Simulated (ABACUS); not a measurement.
**Electronic-structure run of CsI**

- system: CsI (2 atoms in the cell)
- method: Kohn-Sham DFT of a periodic cell, LDA, GBRV ultrasoft 1.5 LDA, no spin polarisation (ABACUS 3.10.1)

The structure derives from an entry of the Crystallography Open Database. It belongs to a series of runs on one base structure; here: bands on the converged density.

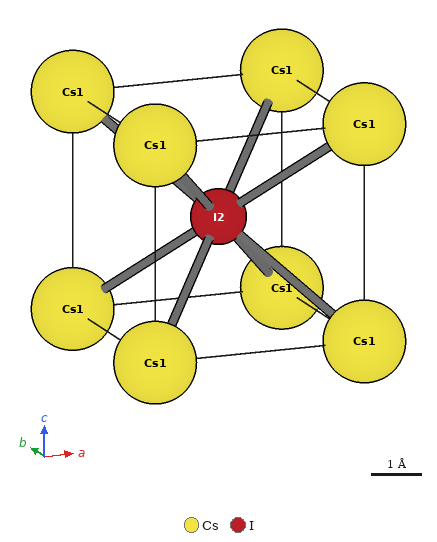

Figure 1. The structure as given in the input (ball-and-stick view of the cell of the calculation, seen slightly off an axis; atoms are numbered from 1 in the order of the input).

## Results in brief

| quantity | value |
| --- | --- |
| outcome | converged |
| space group (tolerance 0.01 Å) | Pm-3m (221) |
| electrons treated | 16 |
| Fermi energy of the self-consistent step | 4.938 eV |
| gap on the band path | 3.53 eV |
| hardware | 4 threads of Intel Xeon @ 2.90GHz (Ice Lake), 192 GiB of memory available, shared host |
| wall time | 10 s (CPU time 41 s) |
| peak memory | 1.1 GiB |

## The input
```
INPUT_PARAMETERS
suffix              CsI
calculation         nscf
basis_type          pw
pseudo_dir          ./
symmetry            -1
dft_functional      pz
ecutwfc             40.0
pseudo_rcut         10
nspin               1
nbands              18
ks_solver           dav
smearing_method     fd
smearing_sigma      0.00367493
scf_thr             1e-08
scf_nmax            100
mixing_type         broyden
mixing_beta         0.7
ecutrho             320.0
init_chg            file
pw_diag_thr         1e-07
out_band            1
kpar                4
```

## File STRU
```
ATOMIC_SPECIES
Cs 132.9055 cs_lda_v1.uspp.F.UPF
I 126.9045 i_lda_v1.uspp.F.UPF

LATTICE_CONSTANT
1.8897261246

LATTICE_VECTORS
4.5667000000 0.0000000000 0.0000000000
0.0000000000 4.5667000000 0.0000000000
0.0000000000 0.0000000000 4.5667000000

ATOMIC_POSITIONS
Direct

Cs
0.0
1
0.0000000000 0.0000000000 0.0000000000 1 1 1

I
0.0
1
0.5000000000 0.5000000000 0.5000000000 1 1 1
```

## File KPT
```
K_POINTS
8
Line
0.00000000 0.00000000 0.00000000 10 // G
0.00000000 0.50000000 0.00000000 10 // X
0.50000000 0.50000000 0.00000000 10 // M
0.00000000 0.00000000 0.00000000 10 // G
0.50000000 0.50000000 0.50000000 10 // R
0.00000000 0.50000000 0.00000000 1 // X
0.50000000 0.50000000 0.00000000 10 // M
0.50000000 0.50000000 0.50000000 1 // R
```

Run as:
```bash
OMP_NUM_THREADS=1 mpirun -np 4 abacus > log
```

## The program's output
```
ABACUS v3.10.1

               Atomic-orbital Based Ab-initio Computation at UStc

 ------------------------------------------------------------------------------------

 READING GENERAL INFORMATION
                           global_out_dir = OUT.CsI/
                           global_in_card = INPUT
                               pseudo_dir = ./
                              orbital_dir =
                                    DSIZE = 4
                                    GSIZE = 1

 READING UNITCELL INFORMATION
                                    ntype = 2
                  lattice constant (Bohr) = 1.88973
              lattice constant (Angstrom) = 1

 READING ATOM TYPE 1
                               atom label = Cs
                      L=0, number of zeta = 1
                      L=1, number of zeta = 1
                      L=2, number of zeta = 1
             number of atom for this type = 1

 READING ATOM TYPE 2
                               atom label = I
                      L=0, number of zeta = 1
                      L=1, number of zeta = 1
                      L=2, number of zeta = 1
             number of atom for this type = 1

                        TOTAL ATOM NUMBER = 2
DIRECT COORDINATES
    atom                   x                   y                   z     mag                  vx                  vy                  vz
taud_Cs1            0.0000000000        0.0000000000        0.0000000000  0.0000        0.0000000000        0.0000000000        0.0000000000
taud_I1            0.5000000000        0.5000000000        0.5000000000  0.0000        0.0000000000        0.0000000000        0.0000000000

                          Volume (Bohr^3) = 642.694
                             Volume (A^3) = 95.2373

 Lattice vectors: (Cartesian coordinate: in unit of a_0)
              +4.5667                  +0                  +0
                   +0             +4.5667                  +0
                   +0                  +0             +4.5667
 Reciprocal vectors: (Cartesian coordinate: in unit of 2 pi/a_0)
            +0.218977                  -0                  +0
                   -0           +0.218977                  -0
                   +0                  -0           +0.218977
 The esolver type has been set to : ksdft_pw

                PAO radial cut off (Bohr) = 10

 Read in pseudopotential file is cs_lda_v1.uspp.F.UPF
                     pseudopotential type = US
          exchange-correlation functional = PZ
                 nonlocal core correction = 1
                        valence electrons = 9
                                     lmax = 2
                           number of zeta = 5
                     number of projectors = 6
                           L of projector = 0
                           L of projector = 0
                           L of projector = 1
                           L of projector = 1
                           L of projector = 2
                           L of projector = 2
                PAO radial cut off (Bohr) = 10

 Read in pseudopotential file is i_lda_v1.uspp.F.UPF
                     pseudopotential type = US
          exchange-correlation functional = PZ
                 nonlocal core correction = 1
                        valence electrons = 7
                                     lmax = 2
                           number of zeta = 2
                     number of projectors = 6
                           L of projector = 0
                           L of projector = 0
                           L of projector = 1
                           L of projector = 1
                           L of projector = 2
                           L of projector = 2
     initial pseudo atomic orbital number = 17

 SETUP THE ELECTRONS NUMBER
            electron number of element Cs = 9
      total electron number of element Cs = 9
             electron number of element I = 7
       total electron number of element I = 7
            AUTOSET number of electrons:  = 16
                           occupied bands = 8
                                   NBANDS = 18
                                   NLOCAL = 18

%%%%%%%%%%%%%%%%%%%%%%%%%%%%%%%%%%%%%%%%%%%%%%%%%%%%%%%%%%%%%%%%%%%%%%%%%%%%%%%%%%%%%%%%%%%%%%%%%%%%%%%%%%
 Warning: the number of valence electrons in pseudopotential > 1 for Cs: [Xe] 6s1
 Pseudopotentials with additional electrons can yield (more) accurate outcomes, but may be less efficient.
 If you're confident that your chosen pseudopotential is appropriate, you can safely ignore this warning.
%%%%%%%%%%%%%%%%%%%%%%%%%%%%%%%%%%%%%%%%%%%%%%%%%%%%%%%%%%%%%%%%%%%%%%%%%%%%%%%%%%%%%%%%%%%%%%%%%%%%%%%%%%

 SETUP THE PLANE WAVE BASIS
 energy cutoff for charge/potential (unit:Ry) = 160
            fft grid for charge/potential = [ 36, 36, 36 ]
                        fft grid division = [ 1, 1, 1 ]
        big fft grid for charge/potential = [ 50, 50, 50 ]
                                     nbxx = 125000
                                     nrxx = 46656

 SETUP PLANE WAVES FOR CHARGE/POTENTIAL
                    number of plane waves = 21975
                         number of sticks = 949

 PARALLEL PW FOR CHARGE/POTENTIAL
     PROC   COLUMNS(POT)             PW
        1            949          21975
 --------------- sum -------------------
        1            949          21975
                            number of |g| = 254
                                  max |g| = 14.4332
                                  min |g| = 0

 energy cutoff for dense charge/potential (unit:Ry) = 320
      fft grid for dense charge/potential = [ 50, 50, 50 ]
                                     nrxx = 125000

 SETUP PLANE WAVES FOR dense CHARGE/POTENTIAL
                    number of plane waves = 62213
                         number of sticks = 1893

 PARALLEL PW FOR dense CHARGE/POTENTIAL
     PROC   COLUMNS(POT)             PW
        1           1893          62213
 --------------- sum -------------------
        1           1893          62213
                            number of |g| = 506
                                  max |g| = 28.9143
                                  min |g| = 0

----------- Double Check Mixing Parameters Begin ------------
mixing_type: broyden
mixing_beta: 0.7
mixing_gg0: 1
mixing_gg0_min: 0.1
mixing_ndim: 8
----------- Double Check Mixing Parameters End ------------

 SETUP K-POINTS
                                    nspin = 1
                                   nkstot = 62
K-POINTS DIRECT COORDINATES
 KPOINTS    DIRECT_X    DIRECT_Y    DIRECT_Z  WEIGHT
       1  0.00000000  0.00000000  0.00000000  1.0000
       2  0.00000000  0.05000000  0.00000000  1.0000
       3  0.00000000  0.10000000  0.00000000  1.0000
       4  0.00000000  0.15000000  0.00000000  1.0000
       5  0.00000000  0.20000000  0.00000000  1.0000
       6  0.00000000  0.25000000  0.00000000  1.0000
       7  0.00000000  0.30000000  0.00000000  1.0000
       8  0.00000000  0.35000000  0.00000000  1.0000
       9  0.00000000  0.40000000  0.00000000  1.0000
      10  0.00000000  0.45000000  0.00000000  1.0000
      11  0.00000000  0.50000000  0.00000000  1.0000
      12  0.05000000  0.50000000  0.00000000  1.0000
      13  0.10000000  0.50000000  0.00000000  1.0000
      14  0.15000000  0.50000000  0.00000000  1.0000
      15  0.20000000  0.50000000  0.00000000  1.0000
      16  0.25000000  0.50000000  0.00000000  1.0000
      17  0.30000000  0.50000000  0.00000000  1.0000
      18  0.35000000  0.50000000  0.00000000  1.0000
      19  0.40000000  0.50000000  0.00000000  1.0000
      20  0.45000000  0.50000000  0.00000000  1.0000
      21  0.50000000  0.50000000  0.00000000  1.0000
      22  0.45000000  0.45000000  0.00000000  1.0000
      23  0.40000000  0.40000000  0.00000000  1.0000
      24  0.35000000  0.35000000  0.00000000  1.0000
      25  0.30000000  0.30000000  0.00000000  1.0000
      26  0.25000000  0.25000000  0.00000000  1.0000
      27  0.20000000  0.20000000  0.00000000  1.0000
      28  0.15000000  0.15000000  0.00000000  1.0000
      29  0.10000000  0.10000000  0.00000000  1.0000
      30  0.05000000  0.05000000  0.00000000  1.0000
[... 32 further k points ...]

           k-point number in this process = 16
       minimum distributed K point number = 15

[... K-POINTS CARTESIAN COORDINATES: 16 rows ...]

[... K-POINTS DIRECT COORDINATES: 16 rows ...]

 SETUP PLANE WAVES FOR WAVE FUNCTIONS
     energy cutoff for wavefunc (unit:Ry) = 40
              fft grid for wave functions = [ 36, 36, 36 ]
                    number of plane waves = 3287
                         number of sticks = 277

 PARALLEL PW FOR WAVE FUNCTIONS
     PROC   COLUMNS(POT)             PW
        1            277           3287
 --------------- sum -------------------
        1            277           3287

 SETUP NONLOCAL PSEUDOPOTENTIALS IN PLANE WAVE BASIS
 Cs non-local projectors:
 projector 1 L=0
 projector 2 L=0
 projector 3 L=1
 projector 4 L=1
 projector 5 L=2
 projector 6 L=2
 I non-local projectors:
 projector 1 L=0
 projector 2 L=0
 projector 3 L=1
 projector 4 L=1
 projector 5 L=2
 projector 6 L=2
      TOTAL NUMBER OF NONLOCAL PROJECTORS = 36

 Init Non-Local PseudoPotential table :
 Init Non-Local-Pseudopotential done.

                                     npwx = 2777

 Make real space PAO into reciprocal space.
       max mesh points in Pseudopotential = 771
     dq(describe PAO in reciprocal space) = 0.01
                                    max q = 763

 number of pseudo atomic orbitals for Cs is 5
WARNING: norm of atomic wavefunction # 3 of atomic type Cs is 0.950084, renormalized
WARNING: norm of atomic wavefunction # 4 of atomic type Cs is 0.983953, renormalized
WARNING: norm of atomic wavefunction # 5 of atomic type Cs is 0.89091, renormalized

 number of pseudo atomic orbitals for I is 2
WARNING: norm of atomic wavefunction # 2 of atomic type I is 0.999991, renormalized

 -------------------------------------------
 NONSELF-CONSISTENT
 -------------------------------------------
                                 init_chg = file
 try to read charge from file
 Read in the charge density: OUT.CsI//CsI-CHARGE-DENSITY.restart

 PW ALGORITHM --------------- ION=   1  ELEC=   1--------------------------------
 k(1/62) Iter steps (avg)=30 threshold=1e-07
 k(2/62) Iter steps (avg)=29 threshold=1e-07
 k(3/62) Iter steps (avg)=26 threshold=1e-07
 k(4/62) Iter steps (avg)=21 threshold=1e-07
 k(5/62) Iter steps (avg)=15 threshold=1e-07
 k(6/62) Iter steps (avg)=23 threshold=1e-07
 k(7/62) Iter steps (avg)=17 threshold=1e-07
 k(8/62) Iter steps (avg)=15 threshold=1e-07
 k(9/62) Iter steps (avg)=15 threshold=1e-07
 k(10/62) Iter steps (avg)=16 threshold=1e-07
 k(11/62) Iter steps (avg)=16 threshold=1e-07
 k(12/62) Iter steps (avg)=15 threshold=1e-07
 k(13/62) Iter steps (avg)=15 threshold=1e-07
 k(14/62) Iter steps (avg)=14 threshold=1e-07
 k(15/62) Iter steps (avg)=15 threshold=1e-07
 k(16/62) Iter steps (avg)=14 threshold=1e-07
[... levels at 16 k points of this process ...]

 Density error is 0.00000000000
                          Error Threshold = 1.00000000000e-07
----------------------------------------------------------
     Energy           Rydberg                 eV
----------------------------------------------------------
 E_KohnSham     -127.9514766436      -1740.8691498662
 E_KS(sigma->0) -127.9514766436      -1740.8691498662
 E_Harris       -127.9514766436      -1740.8691498662
 E_band         -4.6797848561        -63.6717394566
 E_one_elec     -3.9711406877        -54.0301409125
 E_Hartree      8.1235574227         110.5266689785
 E_xc           -77.6539715736       -1056.5364857314
 E_Ewald        -54.4499218049       -740.8291922007
 E_entropy(-TS) -0.0000000000        -0.0000000000
 E_descf        0.0000000000         0.0000000000
 E_exx          0.0000000000         0.0000000000
 E_Fermi        0.3860940311         5.2530787872
----------------------------------------------------------

 charge density convergence is achieved
 final etot is -1740.8691499 eV
 EFERMI = 5.2530787872 eV

 STATE ENERGY(eV) AND OCCUPATIONS    NSPIN == 1
 1/16 kpoint (Cartesian) = 0.0000 0.0000 0.0000 (2777 pws)
       1       -17.5556      0.0322581
       2       -7.92281      0.0322581
       3       -4.18708      0.0322581
       4       -4.18708      0.0322581
       5       -4.18708      0.0322581
       6        2.75053      0.0322581
       7        2.75053      0.0322581
       8        2.75053      0.0322581
       9        6.36522    7.05898e-12
      10        6.82584    7.04362e-16
      11        6.82584    7.04362e-16
      12        10.5537    2.93893e-48
      13        10.5537    2.93893e-48
      14        10.5537    2.93893e-48
      15        13.0178    1.16241e-69
      16        13.0178    1.16241e-69
      17        14.2703    1.53374e-80
      18        14.2703    1.53374e-80

 2/16 kpoint (Cartesian) = 0.0000 0.010949 0.0000 (2765 pws)
       1       -17.5550      0.0322581
       2       -7.92292      0.0322581
       3       -4.19173      0.0322581
       4       -4.18547      0.0322581
       5       -4.18547      0.0322581
       6        2.69446      0.0322581
       7        2.74684      0.0322581
       8        2.74684      0.0322581
       9        6.43165    1.86928e-12
      10        6.84082    5.22050e-16
      11        6.88244    2.27076e-16
      12        10.5393    3.91753e-48
      13        10.5393    3.91752e-48
      14        10.5652    2.33626e-48
      15        12.7751    1.48921e-67
      16        13.0526    5.78882e-70
      17        14.3281    4.83322e-81
      18        14.3281    4.83315e-81

 3/16 kpoint (Cartesian) = 0.0000 0.021898 0.0000 (2765 pws)
       1       -17.5532      0.0322581
       2       -7.92329      0.0322581
       3       -4.20497      0.0322581
       4       -4.18076      0.0322581
       5       -4.18076      0.0322581
       6        2.54217      0.0322581
       7        2.73608      0.0322581
       8        2.73608      0.0322581
       9        6.61276    4.99550e-14
      10        6.88555    2.13409e-16
      11        7.05177    7.68089e-18
      12        10.5023    8.20436e-48
      13        10.5023    8.20435e-48
      14        10.5992    1.18202e-48
      15        12.3069    1.73673e-63
      16        13.1569    7.19236e-71
      17        14.3273    4.90830e-81
      18        14.3273    4.90819e-81

 4/16 kpoint (Cartesian) = 0.0000 0.032846 0.0000 (2761 pws)
       1       -17.5504      0.0322581
       2       -7.92400      0.0322581
       3       -4.22489      0.0322581
       4       -4.17341      0.0322581
       5       -4.17341      0.0322581
       6        2.32913      0.0322581
       7        2.71916      0.0322581
       8        2.71916      0.0322581
       9        6.87235    2.77885e-16
      10        6.95937    4.87482e-17
      11        7.32610    3.18152e-20
      12        10.4576    2.00627e-47
      13        10.4576    2.00627e-47
      14        10.6547    3.89409e-49
      15        11.8036    4.09080e-59
      16        13.3280    2.34737e-72
      17        13.9092    2.10076e-77
      18        13.9092    2.10075e-77

 5/16 kpoint (Cartesian) = 0.0000 0.043795 0.0000 (2773 pws)
       1       -17.5469      0.0322581
       2       -7.92510      0.0322581
       3       -4.24877      0.0322581
       4       -4.16409      0.0322581
       5       -4.16409      0.0322581
       6        2.09106      0.0322581
       7        2.69759      0.0322581
       8        2.69759      0.0322581
       9        7.06101    6.38418e-18
      10        7.18494    5.35392e-19
      11        7.68075    2.64347e-23
      12        10.4217    4.11924e-47
      13        10.4217    4.11924e-47
      14        10.7296    8.71646e-50
      15        11.3115    7.69516e-55
      16        13.4413    2.43559e-73
      17        13.4413    2.43558e-73
      18        13.5456    3.02611e-74

 6/16 kpoint (Cartesian) = 0.0000 0.054744 0.0000 (2737 pws)
       1       -17.5429      0.0322581
       2       -7.92660      0.0322581
       3       -4.27368      0.0322581
       4       -4.15370      0.0322581
       5       -4.15370      0.0322581
       6        1.85546      0.0322581
       7        2.67335      0.0322581
       8        2.67335      0.0322581
       9        7.18816    5.02051e-19
      10        7.53782    4.60883e-22
      11        8.07941    9.10882e-27
      12        10.4076    5.45839e-47
      13        10.4076    5.45839e-47
      14        10.8202    1.42230e-50
      15        10.8463    8.44464e-51
      16        12.9946    1.84616e-69
      17        12.9946    1.84615e-69
      18        13.5759    1.64894e-74

[... levels at 10 further k points ...]

 --------------------------------------------
 !FINAL_ETOT_IS -1740.869149866237 eV
 --------------------------------------------

 Output bands in file: OUT.CsI/BANDS_1.dat
```

## Standard output
```
ABACUS v3.10.1

               Atomic-orbital Based Ab-initio Computation at UStc

%%%%%%%%%%%%%%%%%%%%%%%%%%%%%%%%%%%%%%%%%%%%%%%%%%%%%%%%%%%%%%%%%%%%%%%%%%%%%%%%%%%%%%%%%%%%%%%%%%%%%%%%%
 Warning: the number of valence electrons in pseudopotential > 1 for Cs: [Xe] 6s1
 Pseudopotentials with additional electrons can yield (more) accurate outcomes, but may be less efficient.
 If you're confident that your chosen pseudopotential is appropriate, you can safely ignore this warning.
%%%%%%%%%%%%%%%%%%%%%%%%%%%%%%%%%%%%%%%%%%%%%%%%%%%%%%%%%%%%%%%%%%%%%%%%%%%%%%%%%%%%%%%%%%%%%%%%%%%%%%%%%

 UNIFORM GRID DIM        : 36 * 36 * 36
 UNIFORM GRID DIM(BIG)   : 50 * 50 * 50
 UNIFORM GRID DIM(DENSE) : 50 * 50 * 50
 ---------------------------------------------------------
 ---------------------------------------------------------
 SPIN    KPOINTS         PROCESSORS  THREADS
 1       62              4           4
 ---------------------------------------------------------
 Use plane wave basis
 ---------------------------------------------------------
 ELEMENT NATOM       XC
 Cs      1
 I       1
 ---------------------------------------------------------
 Initial plane wave basis and FFT box
 ---------------------------------------------------------
 -------------------------------------------
 NONSELF-CONSISTENT :
 -------------------------------------------
 START CHARGE      : file
 ITER       ETOT/eV          EDIFF/eV         DRHO     TIME/s
 DA1     -1.74086915e+03   0.00000000e+00   0.0000e+00   5.08
```
